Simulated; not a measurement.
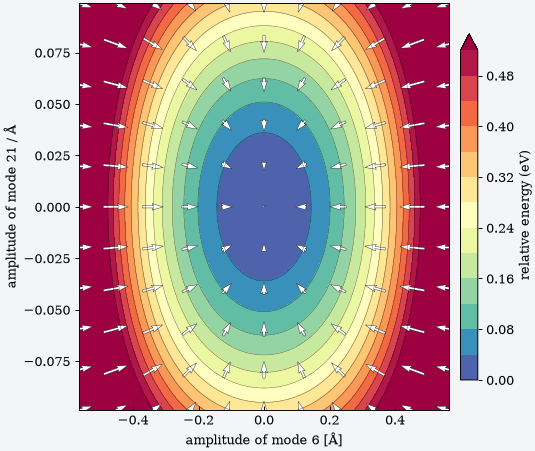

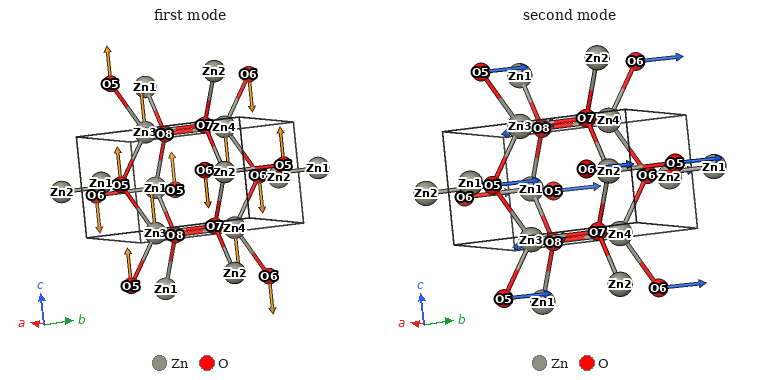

Energy landscape of ZnO (P4_2/mnm, No. 136; 8 atoms in the cell). The energy is mapped over two normal modes frozen in (zone-centre modes of the 8-atom cell of this scan). Coordinates scanned: (1) amplitude of mode 6 (81 cm⁻¹), largest displacement; (2) amplitude of mode 21 (503 cm⁻¹), largest displacement. Nothing is relaxed (the cell and all other modes fixed). The grid has 11 × 11 points; 36 points were computed and 85 follow by symmetry. Points are written as (first, second). All energies are given in eV per cell relative to the lowest grid point. All numbers below come from DFT LDA, scalar-relativistic, plane waves, PAW. Settings: cutoff 520 eV, k-mesh 6×6×8 in the order of the run's cell vectors, gaussian smearing 0.05 eV, no spin polarisation.

The picture shows filled contours, arrows along the force (downhill), their lengths compressed, one colour for all values above the top of the scale. Between grid points the surface is interpolated. The second picture is the structure at the lowest point

Where are the wells?

Answer. The lowest grid point is at (0.000 Å, 0.000 Å). No other kind of well shows on this grid. The highest grid point, (−0.566 Å, −0.099 Å), lies 1.02 eV above the lowest. The gap on the k-mesh is 0.8 eV at the lowest point and runs from 0.7 to 0.9 eV over the map.

Time for the 36 points that were run: 19 min on 4 threads of Arm Neoverse V1, with other jobs on the host.

PAW datasets: the set soft_1.
